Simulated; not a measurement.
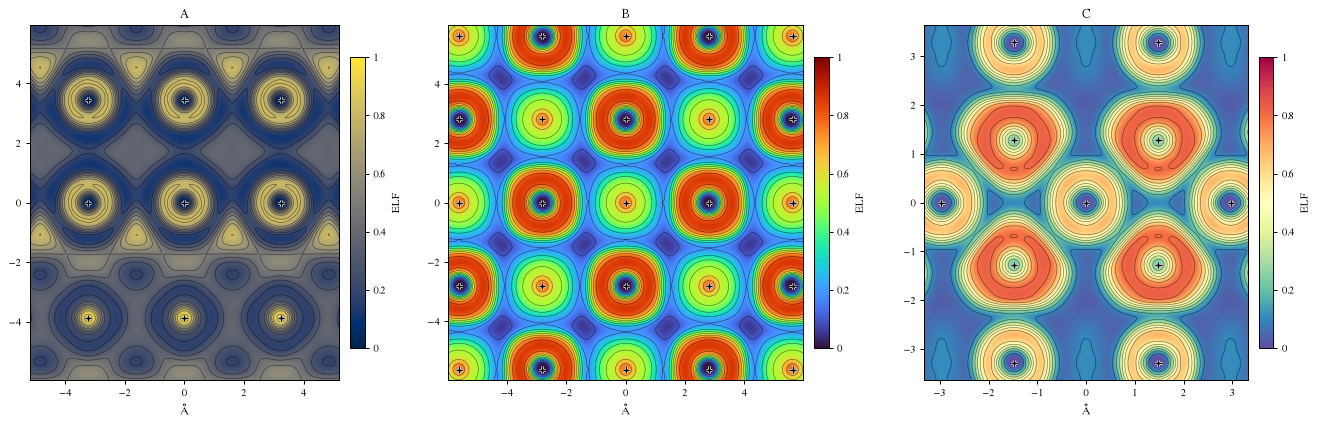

The electron localisation function of 3 systems, each on a plane through atoms (crosses mark nuclei in the plane).

Computed with DFT PBE, scalar-relativistic, plane waves, PAW.

System 1: HgS, the (100) plane of the conventional cell. Space group Fm-3m; a structure from a database of computed crystals, not necessarily the ambient phase; changed on purpose from its base cell (volume × 1.03).

System 2: Zr2Cu, the (010) plane of the conventional cell. Space group I4/mmm; computed without spin polarisation.

```cif
data_structure
_symmetry_space_group_name_H-M 'P 1'
_symmetry_Int_Tables_number 1
_cell_length_a 3.2309
_cell_length_b 3.2309
_cell_length_c 11.2031
_cell_angle_alpha 90.000
_cell_angle_beta 90.000
_cell_angle_gamma 90.000
_cell_volume 116.94
loop_
_atom_site_label
_atom_site_type_symbol
_atom_site_fract_x
_atom_site_fract_y
_atom_site_fract_z
_atom_site_occupancy
Zr1 Zr 0.00000 0.00000 0.34582 1
Zr2 Zr 0.50000 0.50000 0.84582 1
Zr3 Zr 0.50000 0.50000 0.15418 1
Zr4 Zr 0.00000 0.00000 0.65418 1
Cu1 Cu 0.00000 0.00000 0.00000 1
Cu2 Cu 0.50000 0.50000 0.50000 1
```

System 3: TiO2, the (110) plane of the conventional cell. Space group P4₂/mnm; computed without spin polarisation.

```
Ti O
1.0
     4.64328    0.00000    0.00000
     0.00000    4.64328    0.00000
     0.00000    0.00000    2.96388
Ti O
2 4
Direct
  0.00000 0.00000 0.00000
  0.50000 0.50000 0.50000
  0.30513 0.30513 0.00000
  0.19487 0.80513 0.50000
  0.69487 0.69487 0.00000
  0.80513 0.19487 0.50000
```

**Match each panel to its system.**

Panel A is system 2, Zr2Cu: the plane holds Zr and Cu. Zr–Zr (3.23 Å): the ELF is about 0.25 at the midpoint: no localised pair shows between them. Panel B is system 1, HgS: the plane holds Hg and S. Hg–S (2.81 Å): the ELF peaks at about 0.85 in the valence shell of S, 0.8 Å from its nucleus, and drops to about 0.20 between the two atoms. Panel C is system 3, TiO2: the plane holds Ti and O. Ti–O (1.96 Å): the ELF peaks at about 0.80 in the valence shell of O, 0.6 Å from its nucleus, and is about 0.20 at the midpoint; no localised pair shows between them.

Time and hardware: 3 timed runs behind this (inputs of 2 to 6 atoms) took 2.4 to 96 s of wall time each, on 1 to 2 threads of Arm Neoverse V1 or Intel Xeon 6975P-C (Granite Rapids). Launch command of the longest: `dft run input.yaml --threads 1 --pin off --max-ram 2560MiB --backend cpu --events-out ev --progress --plain --runs-dir out`. The hosts were shared, and the program was a development build.
